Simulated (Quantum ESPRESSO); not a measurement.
```yaml
crystal:
  lattice:
    - [4.07100, 0.00000, 0.00000]
    - [0.00000, 4.07100, 0.00000]
    - [0.00000, 0.00000, 4.07100]
  atoms:
    - { symbol: V, position: [0.50000, 0.00000, 0.00000] }
    - { symbol: V, position: [0.00000, 0.50000, 0.00000] }
    - { symbol: V, position: [0.00000, 0.00000, 0.50000] }
    - { symbol: V, position: [0.50000, 0.50000, 0.50000] }
    - { symbol: O, position: [0.00000, 0.00000, 0.00000] }
    - { symbol: O, position: [0.50000, 0.50000, 0.00000] }
    - { symbol: O, position: [0.50000, 0.00000, 0.50000] }
    - { symbol: O, position: [0.00000, 0.50000, 0.50000] }
```

Space group Fm-3m; computed pressure about 23 GPa in this cell; spin-polarised, but the moments vanished.

All numbers below come from Quantum ESPRESSO Kohn-Sham DFT of a periodic cell, PBE, SSSP 1.3 efficiency PBE in Quantum ESPRESSO.

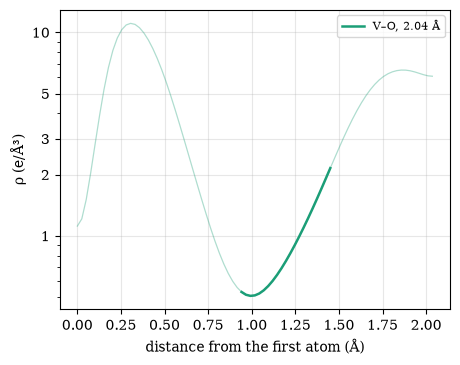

VO. Valence charge density (pseudo) along straight lines between neighbouring atoms. Thin, pale parts lie inside the atomic spheres.

In a pseudopotential calculation such maps are meaningful between the atoms, not at the nuclei.

**What can be read from the curves?**

V–O (2.04 Å): the density is about 0.51 e/Å³ at the midpoint.

The PBE single point behind this (2 atoms in its input) took 3.5 min of wall time on one thread of Intel Xeon Platinum 8488C (Sapphire Rapids). The host was shared, so the time is rough. The version of Quantum ESPRESSO was 7.5.
